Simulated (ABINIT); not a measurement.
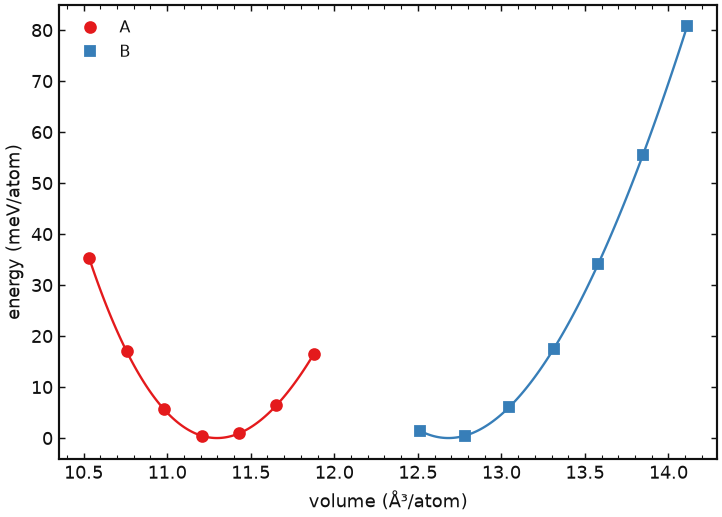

The figure compares two calculations of the energy against volume, each curve from its own zero. The first is for AlCo, space group Pm-3m (No. 221).

The cell holds 2 atoms.

Method: plane-wave DFT, collinear spins; energies at scaled volumes of the given cell, shape and fractions fixed, counted from the fit's minimum, third-order Birch-Murnaghan fit (ABINIT 10.8.3). Level: PBEsol, collinear spin.

- k mesh: 9×9×9
- occupations: Fermi–Dirac
- smearing width: 0.05 eV
- potentials: JTH PAW PBE v2.0
- wave cutoff: 707.5 eV
- program settings: ecut fine grid 1306.15 eV

In the second, Al is replaced by Ti on all its sites, which gives TiCo in the same structure. The second calculation uses k mesh 6×6×6.

Which of A and B is the second calculation, and what did the change do?

Answer. B. The equilibrium volume rises from 11.30 to 12.68 Å³/atom (+12 %) and the bulk modulus hardly changes (194 and 196 GPa).

For AlCo, limits of the calculation: pressures at fixed basis lie under the slope of the energies.

For TiCo, limits of the calculation: coarse k mesh; pressures at fixed basis lie under the slope of the energies.

V0 and the bulk modulus come from third-order Birch–Murnaghan fits.

Of two timed runs behind this (PBEsol equation of state; inputs of 2 atoms), the shorter took 4.4 min of wall time and the longer 6.7 min, on one thread of AMD EPYC 7R13 (Zen 3) or Arm Neoverse V2. Launch command: `abinit run.abi > log 2>&1`. The hosts were shared with other jobs.
